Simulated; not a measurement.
# As2Ru (Anduoite) (Pnnm): notebook

One crystal, As2Ru (Anduoite), is run at these levels: LDA, r2SCAN; tasks: band structure.

All numbers are computed with an electronic-structure code; they aren't measurements. Logs are shortened: lines on timing, memory, paths and dates and some standing lists are left out, and cuts for length are marked.

## Step 1: Starting point

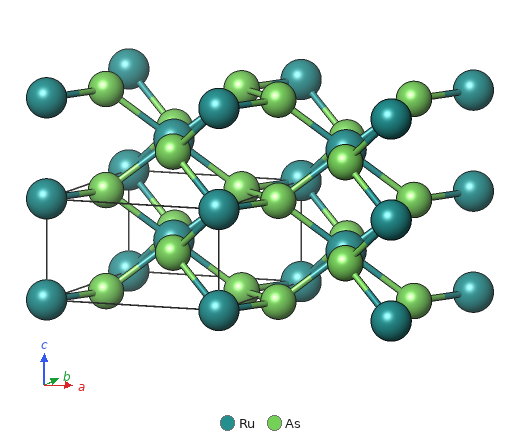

The structure, seen slightly off an axis (ruthenium teal, arsenic green).

## Step 2: Band structure, LDA

input.yaml reads:

```yaml
crystal:
  lattice:
    - [5.4279, 0.0, 0.0]
    - [0.0, 6.1834, 0.0]
    - [0.0, 0.0, 2.9685]
  atoms:
    - { symbol: Ru, position: [0.5, 0.5, 0.5] }
    - { symbol: Ru, position: [0.0, 0.0, 0.0] }
    - { symbol: As, position: [0.33, 0.8666, 0.5] }
    - { symbol: As, position: [0.67, 0.1334, 0.5] }
    - { symbol: As, position: [0.83, 0.6334, 0.0] }
    - { symbol: As, position: [0.17, 0.3666, 0.0] }
hamiltonian:
  xc: lda
  pseudopotentials: { kind: paw }
kpoints:
  mp_grid: { grid: [5, 5, 9] }
  band_path:
    path:
      - [[0.0, 0.0, 0.0], [0.0, 0.0, 0.5], [0.5, 0.0, 0.5], [0.5, 0.0, 0.0], [0.0, 0.0, 0.0], [0.0, 0.5, 0.0], [0.0, 0.5, 0.5], [0.5, 0.5, 0.5], [0.5, 0.5, 0.0], [0.0, 0.5, 0.0]]
      - [[0.5, 0.0, 0.0], [0.5, 0.5, 0.0]]
      - [[0.0, 0.5, 0.5], [0.0, 0.0, 0.5]]
      - [[0.5, 0.0, 0.5], [0.5, 0.5, 0.5]]
    npoints: 14
scf:
  occupations: { method: fermi_dirac, width: 0.05 }
  n_extra_bands: 15
output:
  forces: true
  stress: true
  eigenvalues: true
  fatbands: true
```

Potentials or basis: built-in PAW.

On the command line:

```sh
$ dft run input.yaml --threads 2 --pin off --max-ram 5632MiB --backend cpu --events-out ev --progress --plain --runs-dir out
```

Standard output:

```text
Warning: RAYON_NUM_THREADS=2 ignored (pool sized by the plan → 2); use --threads N
scf.n_extra_bands = 15 over 46 filled bands (N_el = 92.0): the run solves 61 bands
Engine: dft, x86_64-unknown-linux-gnu
Pseudopotentials: kind: paw
Pseudopotential: Ru, paw, valence charge 16, recommended cutoff 420 eV (normal), Ru.paw
Pseudopotential: As, paw, valence charge 15, recommended cutoff 420 eV (normal), As.paw
Functional definition: SPW92
  exchange = slater_x
  correlation = pw_c
Crystal: 6 atoms, lattice volume = 99.631 Å³
Basis set: ecut = 420 eV, 1963 PW (Γ)
Bands: 61, of which v1, the nominal top of the filled ones, is band 46 counted from 1 (45 counted from 0)
Symmetry: 8 space group operations
Space group: Pnnm (ITA 58), of the structure as read, at distance tolerance 4.6e-5 Å
k-points: 45 of 225
Non-local potential: Ru, projectors of the file, l = 0: 3, l = 1: 2, l = 2: 2, l = 3: 1
Non-local potential: As, projectors of the file, l = 0: 2, l = 1: 2, l = 2: 3, l = 3: 1
PAW form: soft (Blöchl's): semilocal exchange-correlation on the pseudo side does not see the compensation charge
PAW frozen core: Ru, regenerated for the run's functional, and the local potential with it (the file was generated under x = pbe(κ = 0.804, μ = 0.2195149727645171), c = pbe(β = 0.06672455060314922))
PAW frozen core: As, regenerated for the run's functional, and the local potential with it (the file was generated under x = pbe(κ = 0.804, μ = 0.2195149727645171), c = pbe(β = 0.06672455060314922))
PAW one-centre angular grid: Ru, 590 points (default); XC on 64 Gauss nodes
PAW one-centre angular grid: As, 590 points (default); XC on 64 Gauss nodes
Initial density: superposition of atomic densities (neutral atoms: chi_scale 0, normalization atom), corrected by the library's trained network
Initial wavefunctions: pseudopotential atomic-orbital guess
Functional: x = slater, c = lda
SCF iter   1: F=—  HF=-30613.829398 eV  |F-HF|=—  |Δ(HF+E_count)|=         —  Δρ=6.50e-3  dr2=3.46e-2  ethr=1.77e-3  ⟨swp⟩=5.8  Hψ=10012  notcnv=0  defer=28
preconditioner: auto → Resta (q_TF=auto, 2.692 Å⁻¹)  ε∞=5.4  [insulator: Δε(μ)=0.532 eV  Ē_g=10.630 eV  σ=0.050 eV  W_gap=0.99  n_scr=38 (ndim 8)  ℏωp=22.3 eV  f_vac=0.000  D(μ)=0.01/eV (n_scr^D=0)  ε∞_Penn≈5.4]
SCF iter   2: F=—  HF=-30613.824592 eV  |F-HF|=—  |Δ(HF+E_count)|=   4.81e-3  Δρ=3.34e-3  dr2=9.61e-3  ethr=3.76e-5  ⟨swp⟩=1.7  Hψ=3320  notcnv=0  defer=132
SCF iter   3: F=—  HF=-30613.822412 eV  |F-HF|=—  |Δ(HF+E_count)|=   2.18e-3  Δρ=4.38e-4  dr2=1.76e-4  ethr=1.04e-5  ⟨swp⟩=2.0  Hψ=3209  notcnv=0  defer=132
SCF iter   4: F=—  HF=-30613.822249 eV  |F-HF|=—  |Δ(HF+E_count)|=   1.63e-4  Δρ=1.91e-4  dr2=4.19e-5  ethr=1.92e-7  ⟨swp⟩=2.0  Hψ=3824  notcnv=0  defer=132
SCF iter   5: F=—  HF=-30613.822228 eV  |F-HF|=—  |Δ(HF+E_count)|=   2.03e-5  Δρ=4.89e-5  dr2=2.13e-6  ethr=4.55e-8  ⟨swp⟩=2.0  Hψ=4121  notcnv=0  defer=132
SCF iter   6: F=-30613.822228 eV  HF=-30613.822228 eV  |F-HF|=7.13e-10  |Δ(HF+E_count)|=   3.57e-7  Δρ=7.59e-6  dr2=4.57e-8  ethr=1.09e-10  ⟨swp⟩=7.6  Hψ=14132  notcnv=0
SCF 1 converged in 6 iterations: F = -30613.822228 eV  dr2 = 4.57e-8
NSCF: frozen V_eff on 172 k-points
SCF converged after 6 iterations
Free energy (F): -30613.822228 eV
Harris-Foulkes:  -30613.822228 eV  (|F-HF|=7.13e-10)
Internal energy: -30613.822037 eV  (E = F + TS)
E sigma→0 (E₀):  -30613.822132 eV
Entropy (-TS):   -0.000191 eV (-0.032 meV/atom)
Fermi energy:    15.161528 eV
--- Per-component energies (eV) ---
  E_band       = -998.359697
  E_kinetic    = 1451.072972
  E_local      = -8920.650363  (includes V_loc(G=0)·N_el)
  E_nonlocal   = -1958.990894
  E_hartree    = 4390.084571
  E_xc         = -698.570971
  E_vxc        = -801.041330  (∫ρ·V_xc dr)
  E_paw        = -13701.974518  (= ΣΔE_a)
  E_vpaw       = 451.080706  (= ΣTr[D̂ρ^β])
  E_aug_tail   = -0.000451  (compensation charges beyond the density's cutoff)
  E_ewald      = -11184.236673
  E_core_change = 9.444290  (= ΣΔE_core)
  E_smearing   = -0.000191  (= −TS)
  E_closure    = 0.000000  (closes the sum)
  Σ components = -30613.822228   (vs F -30613.822228, Δ=0.00e0)
--- Forces (eV/Å), atoms counted from 1 ---
  atom   1  Ru     0.00000000     0.00000000     0.00000000
  atom   2  Ru     0.00000000    -0.00000000     0.00000000
  atom   3  As    -0.12770449    -0.16314255     0.00000000
  atom   4  As     0.12770449     0.16314255     0.00000000
  atom   5  As    -0.12770449     0.16314255     0.00000000
  atom   6  As     0.12770449    -0.16314255     0.00000000
  max |Σ_I F_I| component: 2.78e-17 eV/Å
--- Stress (GPa, compression-positive) ---
       -3.924726       0.000000       0.000000
        0.000000      -4.798914       0.000000
        0.000000       0.000000      -3.016648
  P = ⅓ Tr σ = -3.9134 GPa (-39.134 kbar)
--- Band table (eV; the first three rows and the last of 45) ---
  k-point 0: bands = ["-57.0646", "-57.0642", "-27.2716", "-27.2715", "-27.1603", "-27.1592", "-26.9880", "-26.9877", "-20.6083", "-20.6063", "-20.5629", "-20.5585", "-20.5465", "-20.5458", "-20.5315", "-20.5282", "-20.4885", "-20.4856", "-20.4806", "-20.4803", "-20.4751", "-20.4724", "-20.4701", "-20.4698", "-20.4430", "-20.4378", "-20.4152", "-20.4131", "1.0107", "2.8372", "4.4905", "4.9253", "8.7740", "9.6480", "10.4900", "11.3902", "11.4338", "12.1717", "12.3503", "12.9577", "13.2279", "13.2336", "13.8848", "14.3997", "14.5567", "14.6829", "17.0385", "17.6043", "18.7222", "18.7505", "19.2551", "21.1405", "21.2217", "21.6293", "21.8745", "23.6410", "24.2088", "25.2805", "25.7322", "26.1660", "26.1678"]
  k-point 1: bands = ["-57.0626", "-57.0622", "-27.2687", "-27.2687", "-27.1862", "-27.1852", "-26.9855", "-26.9853", "-20.6049", "-20.6029", "-20.5645", "-20.5603", "-20.5420", "-20.5413", "-20.5318", "-20.5289", "-20.4889", "-20.4865", "-20.4825", "-20.4821", "-20.4733", "-20.4724", "-20.4700", "-20.4683", "-20.4424", "-20.4376", "-20.4152", "-20.4134", "1.2029", "2.9984", "4.6124", "5.0229", "8.9838", "9.8791", "10.7046", "11.1292", "11.5802", "11.9229", "12.2738", "12.9541", "13.4246", "13.4356", "13.8539", "14.2413", "14.2807", "14.4898", "16.0754", "17.5519", "17.6586", "18.7508", "19.5541", "20.4301", "20.4648", "21.3197", "21.6128", "23.8625", "25.1301", "26.1765", "26.2043", "26.7274", "27.0548"]
  k-point 2: bands = ["-57.0574", "-57.0571", "-27.2615", "-27.2614", "-27.2514", "-27.2505", "-26.9793", "-26.9791", "-20.5964", "-20.5947", "-20.5684", "-20.5649", "-20.5329", "-20.5310", "-20.5305", "-20.5301", "-20.4898", "-20.4884", "-20.4871", "-20.4867", "-20.4724", "-20.4700", "-20.4686", "-20.4646", "-20.4410", "-20.4370", "-20.4151", "-20.4139", "1.7627", "3.4465", "4.9512", "5.2862", "9.5527", "10.5452", "10.6265", "11.1445", "11.4936", "11.5337", "12.0702", "12.6213", "13.1424", "13.6509", "13.7469", "14.0071", "14.0531", "14.1611", "15.3907", "16.0364", "17.5549", "18.1889", "18.4568", "19.6726", "20.3009", "21.0339", "22.2238", "22.7479", "25.0494", "25.2414", "25.7312", "25.9575", "26.1681"]
  k-point 44: bands = ["-57.0476", "-57.0476", "-27.3721", "-27.3721", "-27.2478", "-27.2478", "-26.9675", "-26.9675", "-20.5813", "-20.5812", "-20.5714", "-20.5713", "-20.5389", "-20.5388", "-20.5104", "-20.5103", "-20.4974", "-20.4972", "-20.4874", "-20.4872", "-20.4727", "-20.4726", "-20.4560", "-20.4557", "-20.4361", "-20.4359", "-20.4169", "-20.4168", "3.8736", "3.9317", "5.9600", "6.0264", "9.2567", "9.3081", "10.0296", "10.1640", "11.1586", "11.4382", "11.7853", "12.1632", "12.9131", "13.2542", "13.5342", "13.5548", "14.6612", "14.7148", "16.0809", "16.2151", "17.6992", "17.7929", "18.5236", "18.9605", "19.8689", "20.5596", "21.3259", "21.7434", "22.3614", "22.6350", "23.6964", "23.9436", "24.9660"]
```

It took 23 s on 2 threads of Intel Xeon Platinum 8488C (Sapphire Rapids), shared host; peak memory 0.76 GiB.

Results:

* Free energy: -30613.8222 eV
* Pressure: -3.9 GPa
* Largest force: 0.207 eV/Å
* Band gap on the k mesh: 0.53 eV, indirect (least direct gap 0.84 eV)
* Band gap along the path: 0.43 eV, indirect (least direct gap 1.10 eV)

Forces on the atoms (eV/Å):
```
Ru   0.000  0.000  0.000
Ru   0.000  0.000  0.000
As  -0.128 -0.163  0.000
As   0.128  0.163  0.000
As  -0.128  0.163  0.000
As   0.128 -0.163  0.000
```

Stress tensor (GPa, compression positive):
```
-3.92  0.00  0.00
 0.00 -4.80  0.00
 0.00  0.00 -3.02
```

Levels at the corners of the path, in eV from the valence-band top:
```tsv
point	band 44	band 45	band 46	band 47	band 48	band 49
Γ	-0.54	-0.39	-0.26	2.10	2.66	3.78
X	-1.11	-0.59	-0.59	1.11	1.11	2.67
S	-1.66	-0.98	-0.98	1.73	1.73	2.76
Y	-0.84	-0.43	-0.43	3.47	3.47	4.20
Γ	-0.54	-0.39	-0.26	2.10	2.66	3.78
Z	-0.49	-0.38	-0.38	2.95	2.95	3.26
U	-1.63	-0.05	-0.05	1.14	1.14	1.30
R	-1.42	-0.09	-0.09	1.24	1.24	2.88
T	-0.62	-0.32	-0.32	1.96	1.96	4.35
Z	-0.49	-0.38	-0.38	2.95	2.95	3.26
Y	-0.84	-0.43	-0.43	3.47	3.47	4.20
T	-0.62	-0.32	-0.32	1.96	1.96	4.35
U	-1.63	-0.05	-0.05	1.14	1.14	1.30
X	-1.11	-0.59	-0.59	1.11	1.11	2.67
S	-1.66	-0.98	-0.98	1.73	1.73	2.76
R	-1.42	-0.09	-0.09	1.24	1.24	2.88
```

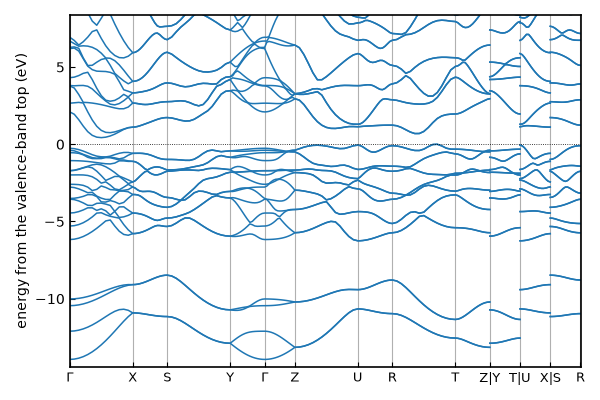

Bands along the path. Deeper bands lie below the picture.

Caveat: the k mesh misses the band edges, so the gap on the mesh is wider than the one along the path; the PAW data sets come from PBE, with cores solved anew for the run's functional, which leaves a small shift of forces and pressure.

## Step 3: Band structure, r2SCAN

Changes to input.yaml since step 2:

```diff
@@ -13,3 +13,3 @@
 hamiltonian:
-  xc: lda
+  xc: r2scan
   pseudopotentials: { kind: paw }
@@ -31,2 +31,2 @@
   eigenvalues: true
-  fatbands: true
+  fatbands: false
```

Potentials or basis: built-in PAW.

On the command line:

```sh
$ dft run input.yaml --threads 2 --pin off --max-ram 5632MiB --backend cpu --events-out ev --progress --plain --runs-dir out
```

Wall time 29 s (2 threads of Intel Xeon Platinum 8488C (Sapphire Rapids), shared host); peak memory 1 GiB.

The run converged. Its results:

| Property | Result |
| --- | --- |
| Free energy | -31242.4306 eV |
| Pressure | 2.3 GPa |
| Largest force | 0.016 eV/Å |
| Band gap on the k mesh | 0.71 eV, indirect (least direct gap 1.02 eV) |
| Band gap along the path | 0.59 eV, indirect (least direct gap 1.38 eV) |

Forces on the atoms (eV/Å):
```
Ru   0.000  0.000  0.000
Ru   0.000  0.000  0.000
As  -0.016 -0.001  0.000
As   0.016  0.001  0.000
As  -0.016  0.001  0.000
As   0.016 -0.001  0.000
```

Stress tensor (GPa, compression positive):
```
1.92 0.00 0.00
0.00 1.85 0.00
0.00 0.00 3.24
```

Levels at the corners of the path, in eV from the valence-band top:
```
point  band 42  band 43  band 44  band 45  band 46  band 47  band 48  band 49  band 50  band 51
    Γ    -1.72    -1.11    -0.50    -0.46    -0.34     2.28     2.96     4.05     4.08     4.62
    X    -2.51    -1.18    -1.18    -0.62    -0.62     1.32     1.32     3.02     3.02     3.65
    S    -1.78    -1.71    -1.71    -1.01    -1.01     1.98     1.98     3.03     3.03     4.36
    Y    -1.64    -0.89    -0.89    -0.51    -0.51     3.83     3.83     4.49     4.49     4.74
    Γ    -1.72    -1.11    -0.50    -0.46    -0.34     2.28     2.96     4.05     4.08     4.62
    Z    -1.68    -0.58    -0.58    -0.40    -0.40     3.29     3.29     3.50     3.50     3.60
    U    -2.30    -1.68    -1.68    -0.07    -0.07     1.40     1.40     1.57     1.57     4.13
    R    -1.84    -1.46    -1.46    -0.11    -0.11     1.49     1.49     3.22     3.22     4.30
    T    -1.90    -0.64    -0.64    -0.39    -0.39     2.30     2.30     4.68     4.68     5.36
    Z    -1.68    -0.58    -0.58    -0.40    -0.40     3.29     3.29     3.50     3.50     3.60
    Y    -1.64    -0.89    -0.89    -0.51    -0.51     3.83     3.83     4.49     4.49     4.74
    T    -1.90    -0.64    -0.64    -0.39    -0.39     2.30     2.30     4.68     4.68     5.36
    U    -2.30    -1.68    -1.68    -0.07    -0.07     1.40     1.40     1.57     1.57     4.13
    X    -2.51    -1.18    -1.18    -0.62    -0.62     1.32     1.32     3.02     3.02     3.65
    S    -1.78    -1.71    -1.71    -1.01    -1.01     1.98     1.98     3.03     3.03     4.36
    R    -1.84    -1.46    -1.46    -0.11    -0.11     1.49     1.49     3.22     3.22     4.30
```

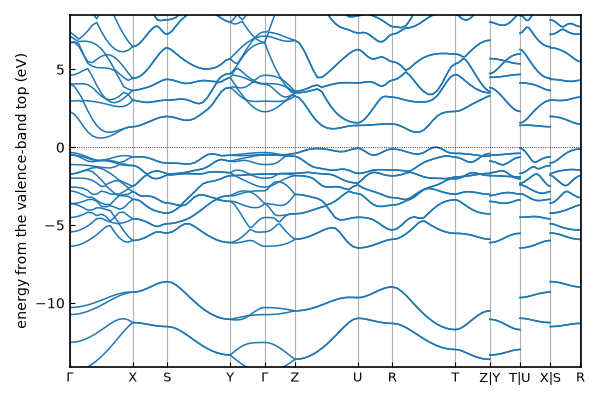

Bands along the path. Deeper bands lie below the picture.

Caveat: the k mesh misses the band edges, so the gap on the mesh is wider than the one along the path; the PAW data sets come from PBE, with cores solved anew for the run's functional, which leaves a small shift of forces and pressure. r2SCAN opens gaps a little over a GGA but as a rule still falls short of measured ones.
